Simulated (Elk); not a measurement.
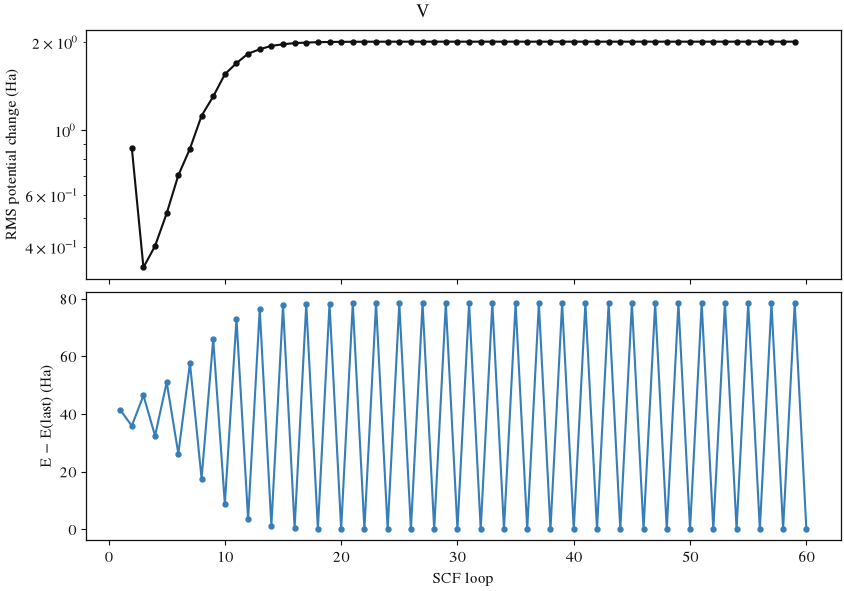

The plot shows the SCF loops of a calculation: RMS potential change, total energy less its last value. The target for the potential change is 10⁻⁶ Ha, and the program also tests an averaged energy change.

The run: V (Fm-3m, 1 atom in the cell), by DFT, PBE, all-electron APW+lo, Dirac cores, scalar-relativistic bands (Elk); R·Gmax 8, smearing of 0.027 eV, 13×13×13 k-mesh, collinear spins.
Setting under test: linear mixing, beta0 = 0.8.

How did this run end?

Not converged after 60 loops. In the end the energy jumps back and forth between two values on alternate steps while the potential change stays near 2, so the iteration is locked in a two-step cycle.

What is the potential change at the start and at the end?

It starts near 0.9 and ends near 2 Ha.

The Elk run behind this lasted 2.2 min of wall time on one thread (processor not recorded).
